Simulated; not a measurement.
**Geometry relaxation, with input and output: ZnSe (part 3 of 3)**

The same run, continued: ZnSe (slab, 12 atoms in the cell); DFT LDA, scalar-relativistic, plane waves, PAW, no spin polarisation; cutoff 420 eV, 7×5×1 k-mesh, Gaussian smearing of 0.05 eV. The structure derives from a Materials Project entry. It belongs to a series of runs on one base structure; here: (1 1 0) slab, atoms relaxed.

Geometry of the input (Å; fractional positions):
```
3.9368  0.0000  0.0000
0.0000  5.5675  0.0000
0.0000  0.0000  24.8421
Zn 0.5000  0.5000  0.3019
Se 0.0000  0.7500  0.3019
Zn 0.0000  0.0000  0.3811
Se 0.5000  0.2500  0.3811
Zn 0.5000  0.5000  0.4604
Se 0.0000  0.7500  0.4604
Zn 0.0000  0.0000  0.5396
Se 0.5000  0.2500  0.5396
Zn 0.5000  0.5000  0.6189
Se 0.0000  0.7500  0.6189
Zn 0.0000  0.0000  0.6981
Se 0.5000  0.2500  0.6981
```

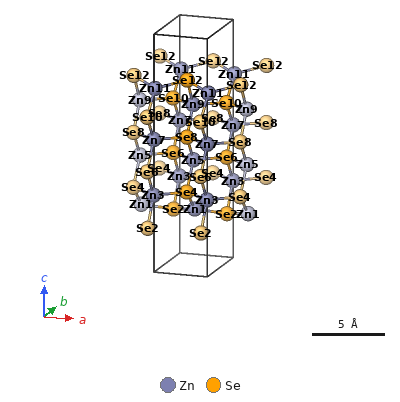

**Figure 1.** The geometry at step 3 of the log (ball-and-stick view of the cell of the calculation, with the vacuum cut short, seen slightly off an axis; neighbours outside the cell are drawn fainter; atoms are numbered from 1 in the order of the input).

## Output, continued
```
  k-point 0: bands = ["-46.8312", "-46.8312", "-46.8257", "-46.8257", "-46.8253", "-46.8253", "-46.8047", "-46.8047", "-46.8002", "-46.8002", "-46.7667", "-46.7665", "-46.7641", "-46.7640", "-46.7622", "-46.7620", "-46.7598", "-46.7597", "-46.7575", "-46.7575", "-46.4254", "-46.4254", "-46.4168", "-46.4168", "-46.3871", "-46.3871", "-46.3622", "-46.3622", "-46.3564", "-46.3564", "-13.1701", "-12.8739", "-12.4270", "-12.1412", "-11.9616", "-11.9500", "-6.5258", "-6.5093", "-6.4905", "-6.4841", "-6.4532", "-6.4188", "-6.4063", "-6.3848", "-6.3471", "-6.3059", "-6.2896", "-6.2763", "-6.2278", "-6.2137", "-6.1891", "-6.1438", "-6.1243", "-6.1178", "-6.1049", "-6.1026", "-6.0951", "-6.0697", "-6.0598", "-6.0566", "-6.0284", "-6.0065", "-5.9926", "-5.9533", "-5.8397", "-5.7998", "-4.5963", "-4.3162", "-3.6903", "-3.4473", "-2.6583", "-2.4811", "-2.3770", "-1.8672", "-1.7985", "-1.4741", "-1.2345", "-0.8490", "-0.7777", "-0.2078", "-0.0700", "0.0964", "0.2060", "0.3663", "2.0549", "2.9282", "3.2063", "3.6162", "3.9022", "4.0439", "4.2514", "5.0077", "5.5161", "5.6293", "5.9786", "6.2582", "6.2697", "6.3447", "6.3535", "6.7326", "6.7367"]
  k-point 1: bands = ["-46.8312", "-46.8312", "-46.8257", "-46.8257", "-46.8253", "-46.8253", "-46.8047", "-46.8047", "-46.8002", "-46.8002", "-46.7666", "-46.7665", "-46.7641", "-46.7640", "-46.7622", "-46.7620", "-46.7598", "-46.7597", "-46.7575", "-46.7575", "-46.4254", "-46.4254", "-46.4168", "-46.4168", "-46.3871", "-46.3871", "-46.3622", "-46.3622", "-46.3564", "-46.3564", "-13.0798", "-12.8068", "-12.4150", "-12.2225", "-12.0179", "-12.0113", "-6.5272", "-6.5092", "-6.4713", "-6.4679", "-6.4288", "-6.4131", "-6.4058", "-6.3797", "-6.3413", "-6.3132", "-6.3102", "-6.2634", "-6.2505", "-6.2240", "-6.2068", "-6.1704", "-6.1229", "-6.1094", "-6.0926", "-6.0897", "-6.0841", "-6.0726", "-6.0590", "-6.0528", "-6.0295", "-6.0005", "-5.9925", "-5.9659", "-5.8844", "-5.8648", "-4.6335", "-4.3994", "-4.0862", "-3.3182", "-2.7562", "-2.2668", "-1.8552", "-1.8547", "-1.6941", "-1.3315", "-0.9621", "-0.8317", "-0.7801", "-0.2597", "-0.1839", "0.0086", "0.0235", "0.0860", "2.7610", "2.9657", "3.3446", "3.4064", "3.8243", "3.8258", "4.2706", "4.8621", "5.3667", "5.5561", "6.1822", "6.2312", "6.4636", "6.5965", "6.6306", "6.7688", "6.9031"]
  k-point 2: bands = ["-46.8312", "-46.8312", "-46.8257", "-46.8257", "-46.8253", "-46.8253", "-46.8047", "-46.8047", "-46.8002", "-46.8002", "-46.7666", "-46.7666", "-46.7641", "-46.7640", "-46.7621", "-46.7621", "-46.7597", "-46.7597", "-46.7575", "-46.7575", "-46.4254", "-46.4254", "-46.4168", "-46.4168", "-46.3871", "-46.3871", "-46.3622", "-46.3622", "-46.3564", "-46.3564", "-12.8349", "-12.6473", "-12.4767", "-12.4456", "-12.1066", "-12.0893", "-6.5218", "-6.5129", "-6.4279", "-6.4273", "-6.3994", "-6.3989", "-6.3849", "-6.3541", "-6.3512", "-6.3363", "-6.3197", "-6.3113", "-6.3020", "-6.2719", "-6.1811", "-6.1787", "-6.1219", "-6.1187", "-6.0761", "-6.0746", "-6.0630", "-6.0628", "-6.0536", "-6.0470", "-6.0128", "-6.0102", "-5.9935", "-5.9930", "-5.9469", "-5.9431", "-4.8428", "-4.6978", "-3.8755", "-3.6083", "-2.7419", "-2.3409", "-1.3410", "-1.2181", "-1.1643", "-0.9469", "-0.8100", "-0.6130", "-0.6119", "-0.5632", "-0.4179", "-0.3885", "-0.3335", "-0.3004", "3.0247", "3.0832", "3.4396", "3.6033", "3.8482", "3.8970", "4.5478", "4.8105", "5.2830", "5.4124", "6.2652", "6.3009", "6.6168", "6.7452", "6.7563", "6.9300", "6.9815"]
  k-point 11: bands = ["-46.8311", "-46.8311", "-46.8256", "-46.8256", "-46.8254", "-46.8254", "-46.8045", "-46.8045", "-46.8003", "-46.8003", "-46.7664", "-46.7663", "-46.7642", "-46.7642", "-46.7620", "-46.7620", "-46.7598", "-46.7598", "-46.7574", "-46.7574", "-46.4251", "-46.4251", "-46.4169", "-46.4169", "-46.3872", "-46.3872", "-46.3622", "-46.3622", "-46.3563", "-46.3563", "-12.4066", "-12.3471", "-12.2113", "-12.1917", "-11.7685", "-11.7649", "-6.4157", "-6.4151", "-6.3717", "-6.3695", "-6.3563", "-6.3506", "-6.3109", "-6.2938", "-6.2846", "-6.2779", "-6.2635", "-6.2554", "-6.1602", "-6.1574", "-6.1381", "-6.1255", "-6.0994", "-6.0953", "-6.0703", "-6.0655", "-6.0508", "-6.0460", "-6.0276", "-6.0035", "-5.9908", "-5.9217", "-5.8536", "-5.8437", "-5.7875", "-5.7648", "-5.0617", "-4.8473", "-4.5996", "-4.4929", "-4.1796", "-4.1574", "-2.6841", "-2.6680", "-2.0733", "-2.0565", "-1.8124", "-1.7774", "-1.1901", "-1.1608", "-0.9410", "-0.8410", "-0.5071", "-0.4969", "3.1652", "3.3930", "4.0379", "4.2265", "4.5589", "4.6004", "5.1092", "5.5418", "5.7951", "5.9530", "6.4296", "6.5701", "6.8129", "7.0213", "7.2237", "7.3968", "7.5609"]
--- Relaxed structure (5 steps of the walk, 5 accepted, 0 SCFs on fresh bases) ---
  F+E_penalty+E_count = -51783.67045316 eV   max|allowed force component| = 1.142e-2 eV/Å
  atoms:
    - { symbol: Zn, position: [0.4999999999999999, 0.5576846689405067, 0.32170294650239883] }
    - { symbol: Se, position: [-5.7636075068934734e-18, 0.7552831221596672, 0.2948639560891444] }
    - { symbol: Zn, position: [5.669249102924814e-20, -0.019145009025379387, 0.3769343808128821] }
    - { symbol: Se, position: [0.4999999999999999, 0.23264066033072262, 0.3827077776868197] }
    - { symbol: Zn, position: [0.4999999999999999, 0.48596026914809703, 0.4621703597432235] }
    - { symbol: Se, position: [8.457165693219877e-19, 0.7375762863278996, 0.4588042145214372] }
    - { symbol: Zn, position: [9.51035913866994e-19, -0.014039576598423845, 0.5378296242331769] }
    - { symbol: Se, position: [0.4999999999999999, 0.23757637097284878, 0.5411958115694913] }
    - { symbol: Zn, position: [0.4999999999999999, 0.48085500211789556, 0.6230656776485862] }
    - { symbol: Se, position: [1.6301034883550201e-18, 0.7326406703638579, 0.6172921382521678] }
    - { symbol: Zn, position: [-2.2925495768557158e-17, 0.057684625820385305, 0.6782970312184589] }
    - { symbol: Se, position: [0.4999999999999999, 0.2552829094419209, 0.7051360817222129] }
```

## Trajectory as extended XYZ (Å, eV, eV/Å), 5 frames, from step=1 to step=5
```
12
Lattice="3.9368 0.0000 0.0000 0.0000 5.5675 0.0000 0.0000 0.0000 24.8421" Properties=species:S:1:pos:R:3:forces:R:3 step=1 energy=-51782.63499
Zn    1.9684    2.7838    7.5000    0.0000   1.0561   1.1050
Se    0.0000    4.1756    7.5000    0.0000  -0.5058  -0.8747
Zn    0.0000    0.0000    9.4684    0.0000  -0.2039   0.0044
Se    1.9684    1.3919    9.4684    0.0000  -0.4041  -0.3732
Zn    1.9684    2.7838   11.4368    0.0000   0.0996   0.0765
Se    0.0000    4.1756   11.4368    0.0000  -0.0419   0.1628
Zn    0.0000    0.0000   13.4053    0.0000   0.0996  -0.0765
Se    1.9684    1.3919   13.4053    0.0000  -0.0419  -0.1628
Zn    1.9684    2.7838   15.3737    0.0000  -0.2039  -0.0044
Se    0.0000    4.1756   15.3737    0.0000  -0.4041   0.3732
Zn    0.0000    0.0000   17.3421    0.0000   1.0561  -1.1050
Se    1.9684    1.3919   17.3421    0.0000  -0.5058   0.8747
12
Lattice="3.9368 0.0000 0.0000 0.0000 5.5675 0.0000 0.0000 0.0000 24.8421" Properties=species:S:1:pos:R:3:forces:R:3 step=2 energy=-51783.27497
Zn    1.9684    2.9078    7.6503    0.0000   0.5424   0.7453
Se    0.0000    4.2092    7.3955    0.0000  -0.2484  -0.3627
Zn    0.0000   -0.0613    9.4471    0.0000  -0.2020  -0.1273
Se    1.9684    1.3289    9.4635    0.0000  -0.0058  -0.2047
Zn    1.9684    2.7681   11.4256    0.0000  -0.0114  -0.0200
Se    0.0000    4.1580   11.4519    0.0000  -0.0740  -0.0359
Zn    0.0000   -0.0157   13.4165    0.0000  -0.0114   0.0200
Se    1.9684    1.3743   13.3902    0.0000  -0.0740   0.0359
Zn    1.9684    2.7224   15.3950    0.0000  -0.2020   0.1273
Se    0.0000    4.1127   15.3786    0.0000  -0.0058   0.2047
Zn    0.0000    0.1240   17.1918    0.0000   0.5424  -0.7453
Se    1.9684    1.4255   17.4466    0.0000  -0.2484   0.3627
12
Lattice="3.9368 0.0000 0.0000 0.0000 5.5675 0.0000 0.0000 0.0000 24.8421" Properties=species:S:1:pos:R:3:forces:R:3 step=3 energy=-51783.58005
Zn    1.9684    3.0169    7.8118    0.0000   0.1941   0.3373
Se    0.0000    4.2146    7.3374    0.0000  -0.0491  -0.0996
Zn    0.0000   -0.1030    9.4096    0.0000  -0.0560  -0.1363
Se    1.9684    1.3063    9.4604    0.0000   0.0022  -0.0126
Zn    1.9684    2.7423   11.4262    0.0000  -0.0857   0.0304
Se    0.0000    4.1337   11.4331    0.0000  -0.0053   0.0039
Zn    0.0000   -0.0415   13.4159    0.0000  -0.0857  -0.0304
Se    1.9684    1.3499   13.4090    0.0000  -0.0053  -0.0038
Zn    1.9684    2.6808   15.4325    0.0000  -0.0560   0.1363
Se    0.0000    4.0900   15.3817    0.0000   0.0022   0.0126
Zn    0.0000    0.2331   17.0303    0.0000   0.1941  -0.3373
Se    1.9684    1.4308   17.5046    0.0000  -0.0491   0.0996
12
Lattice="3.9368 0.0000 0.0000 0.0000 5.5675 0.0000 0.0000 0.0000 24.8421" Properties=species:S:1:pos:R:3:forces:R:3 step=4 energy=-51783.66535
Zn    1.9684    3.1045    7.9909    0.0000   0.0274  -0.0044
Se    0.0000    4.2221    7.3396    0.0000  -0.0721   0.0060
Zn    0.0000   -0.1163    9.3937    0.0000   0.0451  -0.0526
Se    1.9684    1.2903    9.5054    0.0000   0.0076  -0.0370
Zn    1.9684    2.7077   11.4594    0.0000  -0.0378   0.0792
Se    0.0000    4.1024   11.4120    0.0000   0.0301   0.0313
Zn    0.0000   -0.0760   13.3827    0.0000  -0.0378  -0.0792
Se    1.9684    1.3186   13.4301    0.0000   0.0300  -0.0313
Zn    1.9684    2.6674   15.4484    0.0000   0.0451   0.0526
Se    0.0000    4.0741   15.3367    0.0000   0.0076   0.0370
Zn    0.0000    0.3207   16.8512    0.0000   0.0274   0.0044
Se    1.9684    1.4383   17.5024    0.0000  -0.0722  -0.0059
12
Lattice="3.9368 0.0000 0.0000 0.0000 5.5675 0.0000 0.0000 0.0000 24.8421" Properties=species:S:1:pos:R:3:forces:R:3 step=5 energy=-51783.67045
Zn    1.9684    3.1049    7.9918    0.0000  -0.0010   0.0011
Se    0.0000    4.2051    7.3250    0.0000  -0.0047   0.0050
Zn    0.0000   -0.1066    9.3638    0.0000   0.0114  -0.0013
Se    1.9684    1.2952    9.5073    0.0000  -0.0036  -0.0070
Zn    1.9684    2.7056   11.4813    0.0000  -0.0078   0.0098
Se    0.0000    4.1065   11.3977    0.0000   0.0058  -0.0078
Zn    0.0000   -0.0782   13.3608    0.0000  -0.0078  -0.0098
Se    1.9684    1.3227   13.4444    0.0000   0.0058   0.0078
Zn    1.9684    2.6772   15.4783    0.0000   0.0114   0.0013
Se    0.0000    4.0790   15.3348    0.0000  -0.0036   0.0070
Zn    0.0000    0.3212   16.8503    0.0000  -0.0010  -0.0012
Se    1.9684    1.4213   17.5171    0.0000  -0.0047  -0.0050
```

## Key numbers

- outcome: converged
- electrons treated: 168
- free energy: −51783.6705 eV
- vacuum level above the Fermi level, top face: 4.95 eV
- vacuum level above the Fermi level, bottom face: 4.95 eV
- Fermi energy: 1.211 eV
- gap on the k-point mesh: 1.69 eV
- final volume: 544.50 Å³
- vacuum level above the Fermi level (upper face): 4.95 eV
- largest force (length of the vector) at the end: 0.012 eV/Å
- hardware: 4 threads of Arm Neoverse V2, 128 GiB of memory available, shared host
- wall time: 2.5 min (CPU time 9.6 min)
- peak memory: 1.6 GiB

## Remarks

Warnings of the run: the exchange-correlation potential is rough where the density is thin.
